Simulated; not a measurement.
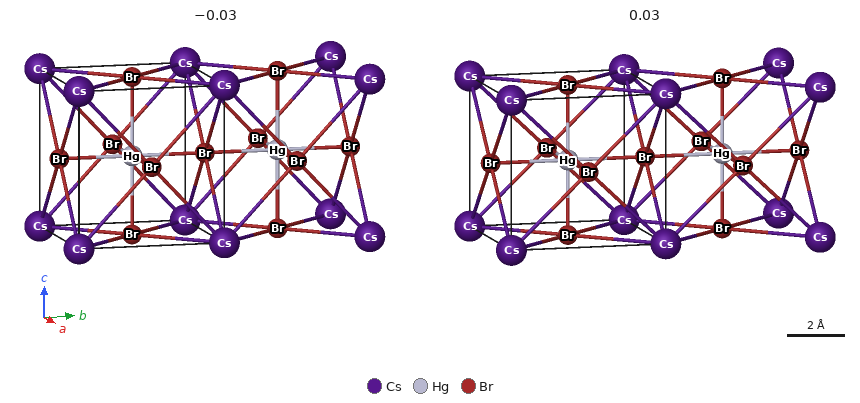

A crystal of CsHgBr3 (set up in Pm-3m), under biaxial strain in the a–b plane (c relaxed, atoms fixed by symmetry), with energies (extrapolated to zero smearing) counted from the relaxed crystal, which is the row at zero. The picture shows the first and the last member. A ball-and-stick model of the cell of the calculation, repeated 1 × 2 × 1 with one cell outlined, seen slightly off an axis.

Computed with an electronic-structure code: DFT PBEsol, scalar-relativistic, plane waves, PAW. (plane-wave cutoff 420 eV; k-point mesh 6 × 6 × 6; occupations gaussian; smearing width 0.1 eV; no spin polarisation; force threshold 0.008 eV/Å)

| strain | energy (meV/atom) | a (Å) | c (Å) |
| --- | --- | --- | --- |
| −0.03 | 10.28 | 5.368 | 5.683 |
| −0.02 | 4.22 | 5.423 | 5.633 |
| −0.01 | 0.99 | 5.479 | 5.582 |
| 0.0 | 0.00 | 5.534 | 5.534 |
| 0.01 | 1.00 | 5.589 | 5.488 |
| 0.02 | ? | ? | ? |
| 0.03 | 8.67 | 5.700 | 5.415 |

One row is withheld. What does the calculation give there?

Answer. A parabola through three neighbouring rows (0.0, 0.01, 0.03) gives, with Lagrange weights, (−0.3333)(0.00) + (1.0000)(1.00) + (0.3333)(8.67) = 3.89 meV/atom. The calculation gives 3.92 meV/atom (a = 5.645 Å, c = 5.449 Å). The estimate is 0.03 meV/atom too low. From the first member to the last: Br–Cs 3.796 → 4.030 Å, Br–Hg 2.684 → 2.850 Å, Br–Hg 2.841 → 2.707 Å.

The whole series:

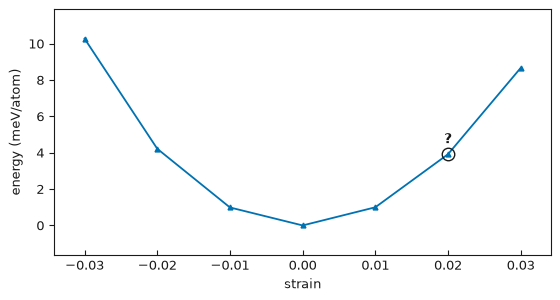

Whether another phase lies lower wasn't checked.

Wall-clock times with 5 atoms in the input, where recorded: PBEsol single point, 6.3 s; PBEsol cell relaxation (6 runs), 46 to 58 s each. They ran on one thread of Arm Neoverse V1. Launch command: `dft run input.yaml --threads 1 --pin off --max-ram 2560MiB --backend cpu --events-out ev --progress --plain --runs-dir out`. This isn't a like-for-like benchmark. The hosts were shared, so the times are rough. The program was a development build.
